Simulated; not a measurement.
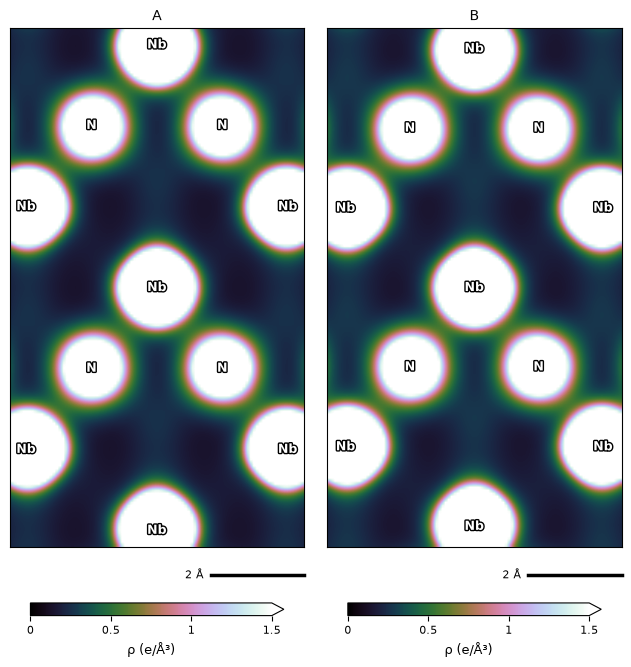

NbN. The valence electron density of two cells that differ in size, on the (110) plane of each (indices in the axes of the calculation cell), at one length scale and on one colour scale; one has 10.4 and the other 11.0 Å³ an atom.

All numbers below come from DFT, PBEsol, PAW with the program's default frozen-core files, scalar-relativistic.

Core electrons are frozen (PAW), and the valence fields are smoothed inside the atomic spheres.

The larger cell:

```
Nb N
1.0
     3.00605    0.00000    0.00000
    -1.50302    2.60331    0.00000
     0.00000    0.00000    5.61088
Nb N
2 2
Direct
  0.33333 0.66667 0.25000
  0.66667 0.33333 0.75000
  0.00000 0.00000 0.00000
  0.00000 0.00000 0.50000
```

The smaller cell: a = 2.957 Å, b = 2.957 Å, c = 5.519 Å, α = 90.00°, β = 90.00°, γ = 120.00°.

Question: Which panel shows the smaller cell, and what does the compression change?

Answer: Panel B is the smaller cell, by 5 % in volume. From the larger cell to the smaller, Nb–N goes from 2.23 to 2.20 Å, and the density at its midpoint from 0.54 to 0.58 e/Å³; the pressure goes from −15 to −0.4 GPa.

Cost: two timed runs behind this (inputs of 4 atoms) took 2.6 s of wall time each, on one thread of AMD EPYC 9R45 (Zen 5). Launch command: `dft run input.yaml --threads 1 --pin off --max-ram 6144MiB --backend cpu --events-out ev --progress --plain --runs-dir out`. The hosts were shared with other jobs. The program was a development build.
